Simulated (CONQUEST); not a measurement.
# Run report: Pt, single-point calculation at one volume of an equation of state

Pt (Fm-3m, 2 atoms in the cell), computed with Kohn-Sham DFT of a periodic cell, PBE, PseudoDojo NC PBE, no spin polarisation (CONQUEST 1.3).

The structure derives from an entry of the Crystallography Open Database. It belongs to a series of runs on one base structure; here: volume scaled by 0.98.

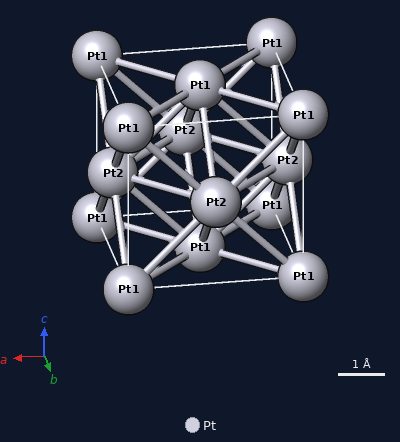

**Figure 1.** The input geometry (ball-and-stick view of the cell 2 times as large as that of the calculation, set on its symmetry axes, seen at an oblique angle; atoms are numbered from 1 in the order of the input). Near neighbours in the crystal (not all of them lie inside the picture): Pt has 12 Pt at 2.75 Å.

### The input
```
IO.Title Pt
IO.Coordinates coords.dat
IO.FractionalAtomicCoords T
IO.Iprint 2
IO.Iprint_init 1
General.NumberOfSpecies 1
General.PseudopotentialType hamann
AtomMove.TypeOfRun static
AtomMove.FullStress T
Grid.PointsAlongX 32
Grid.PointsAlongY 32
Grid.PointsAlongZ 40
DM.SolutionMethod diagon
Diag.MPMesh T
Diag.GammaCentred T
Diag.MPMeshX 10
Diag.MPMeshY 10
Diag.MPMeshZ 7
Diag.kT 0.00183747
minE.SCTolerance 1e-6
SC.MaxIters 100
IO.AtomChargeOutput T
%block ChemicalSpeciesLabel
1 195.080 Pt
%endblock
```

Hardware: 1 thread of Intel Xeon (Sapphire Rapids), 16 GiB of memory available, shared host.

Run as:
```bash
Conquest
```

### Log
```
Simulation cell dimensions:     5.2053 a0 x     5.2053 a0 x     7.3614 a0

      Atomic coordinates (a0)
         Atom         X         Y         Z  Species
            1    0.0000    0.0000    0.0000        1
            2    2.6026    2.6026    3.6807        1

         Monkhorst-Pack mesh:  10 x  10 x   7 gamma-centred
        This calculation includes non-local pseudopotentials,
         with a maximum core radius of      7.29280361

    Job title: Pt
    Job to be run: static calculation

    Ground state search:
      Support functions represented with PAO basis
      1:1 PAO to SF mapping
      Non-spin-polarised electrons
      Solving for the K matrix using diagonalisation
      Using Fermi-Dirac smearing

    Integration grid size:     32 x   32 x   40

    Integration grid spacing:  0.163 a0 x 0.163 a0 x 0.184 a0

    Number of species:  1
    --------------------------------------------------------
    |   #  mass (au)  Charge (e)  SF Rad (a0)  NSF  Label  |
    --------------------------------------------------------
    |   1    195.080      18.000        7.545   19  Pt     |
    --------------------------------------------------------
          SCF tolerance:                 0.00000100
          SCF iterations:               100

    The functional used will be GGA PBE96

           radial cut-off to be used is taken to be max PAO cut-off radius for this species:    7.292804

           greatest ang. mom. for making density from PAOs:  2
    Minimum blocs/proc is      640. Maximum blocs/proc is      640
    set_atom_dens: In set_atomic_density, electrons :      36.000000000000
 matrix_size & matrix_size_padH =           38          38

    Screened ion int: energy:    -202.460627900252 Ha

    new_SC_potl: Starting.  Tolerance:  0.10000E-05

    PulayMixSC: Starting Pulay mixing, A_up =  0.500 A_dn =  0.500
    PulayMixSC: Spin non-polarised calculation.
          Harris-Foulkes Energy            :      -261.185412973900100 Ha
          GroundState Energy (E-(1/2)TS)   :      -261.185838291579216 Ha
          Free Energy (E-TS)               :      -261.186263609258276 Ha
          DFT Total Energy                 :      -261.132650623127574 Ha
          Total number of electrons        :        36.000000000000469
    PulayMixSC: Pulay iteration     1 residual:              0.36753E-02
          Harris-Foulkes Energy            :      -261.158033871060411 Ha
          GroundState Energy (E-(1/2)TS)   :      -261.158497177112054 Ha
          Free Energy (E-TS)               :      -261.158960483163639 Ha
          DFT Total Energy                 :      -261.157693778569410 Ha
          Total number of electrons        :        36.000019331010556
    PulayMixSC: Pulay iteration     2 residual:              0.76693E-03
          Harris-Foulkes Energy            :      -261.157774041482298 Ha
          GroundState Energy (E-(1/2)TS)   :      -261.158242615310030 Ha
          Free Energy (E-TS)               :      -261.158711189137762 Ha
          DFT Total Energy                 :      -261.157726956955116 Ha
          Total number of electrons        :        36.000029466774443
    PulayMixSC: Pulay iteration     3 residual:              0.31505E-03
          Harris-Foulkes Energy            :      -261.157728157654617 Ha
          GroundState Energy (E-(1/2)TS)   :      -261.158198220404245 Ha
          Free Energy (E-TS)               :      -261.158668283153872 Ha
          DFT Total Energy                 :      -261.157728150512128 Ha
          Total number of electrons        :        36.000035976923847
    PulayMixSC: Pulay iteration     4 residual:              0.65517E-05
          Harris-Foulkes Energy            :      -261.157727645281568 Ha
          GroundState Energy (E-(1/2)TS)   :      -261.158197721095974 Ha
          Free Energy (E-TS)               :      -261.158667796910322 Ha
          DFT Total Energy                 :      -261.157727643000840 Ha
          Total number of electrons        :        36.000038305858311
    PulayMixSC: Pulay iteration     5 residual:              0.72714E-06
    PulayMixSC: Reached SCF tolerance of  0.72714E-06 after      5 iterations
      | Number of electrons      =        36.000038
      |* band energy as 2Tr[K.H] =       -46.935176403193601 Ha
      |  screened ion-ion energy =      -202.460627900252234 Ha
      |  Ha correction           =         1.675212290542169 Ha
      |  XC correction           =       -13.437119236544069 Ha
      | GS Energy as E-(1/2)TS   =      -261.158197721095974 Ha
      | Free Energy as E-TS      =      -261.158667796910322 Ha
      |* Harris-Foulkes energy   =      -261.157727645281568 Ha
      |* DFT total energy        =      -261.157727643000840 Ha
      |  estimated accuracy      =        -0.000000002280728 Ha

    force: Forces on atoms (Ha/a0)
    force:  Atom   X              Y              Z
    force:     1   0.0000000000  -0.0000000000  -0.0000000000
    force:     2   0.0000000000   0.0000000000   0.0000000000

    force: Maximum force :        0.00000000(Ha/a0) on atom         2 in z direction
    force: Force Residual:        0.00000000 Ha/a0
    force: Total stress:        -19.47913474     0.00000000    -0.00000000 GPa
                             0.00000000   -19.47913474    -0.00000000
                            -0.00000000     0.00000000   -18.46637623
    force: Average pressure:     19.14154857 GPa

    force: Finished force
    get_E_and_F: Change in energy during last step of electronic optimisation:  0.51237E-06

    BIBLIOGRAPHY: Please consider citing the following references in the conquest.bib file

    CONQUEST:         Bowler2002pt, Miyazaki2004, Nakata2020
    Basis:            Bowler2019
    DM:               Bowler:2006xr
    Pseudopotentials: Hamann2013, Bowler2019
    XC functional:    Perdew1996
```

### File coords.dat
```
    5.2052868802     0.0000000000     0.0000000000
    0.0000000000     5.2052868802     0.0000000000
    0.0000000000     0.0000000000     7.3613873032
2
  0.0000000000   0.0000000000   0.0000000000 1 T T T
  0.5000000000   0.5000000000   0.5000000000 1 T T T
```

### Summary

```csv
quantity,value
outcome,converged
space group (tolerance 0.01 Å),Fm-3m (225)
electrons treated,36
free energy,−7106.4894 eV
Fermi energy,−4.808 eV
gap on the k-point mesh,none (metallic)
pressure,19.14 GPa
largest force (length of the vector),under 0.001 eV/Å
wall time,64 s
peak memory,0.57 GiB
```

### Remarks

Spin–orbit coupling is left out, which matters for Pt. The cell is under a pressure of 19.1 GPa at this level, so it is not at its volume of zero pressure.
